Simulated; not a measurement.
Consider SiTe$_{2}$.

```
Te Si
1.0
     3.72586    0.00000    0.00000
    -1.86293    3.22669    0.00000
     0.00000    0.00000    6.05002
Te Si
2 1
Direct
  0.66667 0.33333 0.26858
  0.33333 0.66667 0.73142
  0.00000 0.00000 0.00000
```

Space group P-3m1; a cell that goes back to a database of computed crystals (as listed there, or changed since), not necessarily the ambient phase.

The calculation used Kohn-Sham DFT of a periodic cell, PBEsol with D3(BJ), built-in PAW.

**What can the converged valence pseudo-density and electron localisation function tell about the bonding?**

Si–Te (2.70 Å): ρ at the midpoint is about 0.43 e/Å³; the ELF peaks at about 0.80 between the atoms.

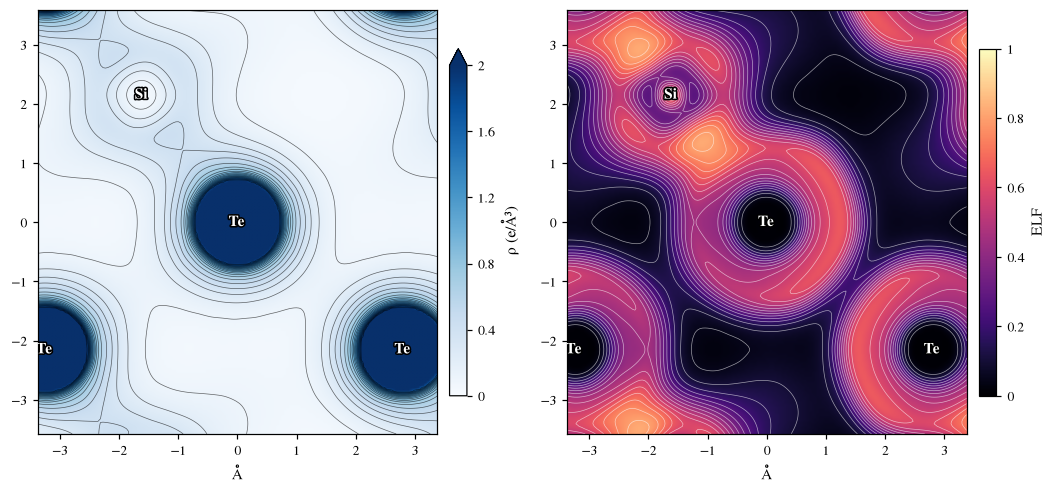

Computed valence pseudo-density and electron localisation function on the (110) plane of the conventional cell, in this order. 

In a PAW calculation such maps are meaningful between the atoms, not at the nuclei.

Timing: the PBEsol+D3(BJ) cell relaxation behind this (3 atoms in its input) took 55 s on 2 threads of Intel Xeon at 2.5 GHz (Skylake/Cascade Lake), with a peak memory of 0.44 GiB. The host was shared, and the program was a development build.
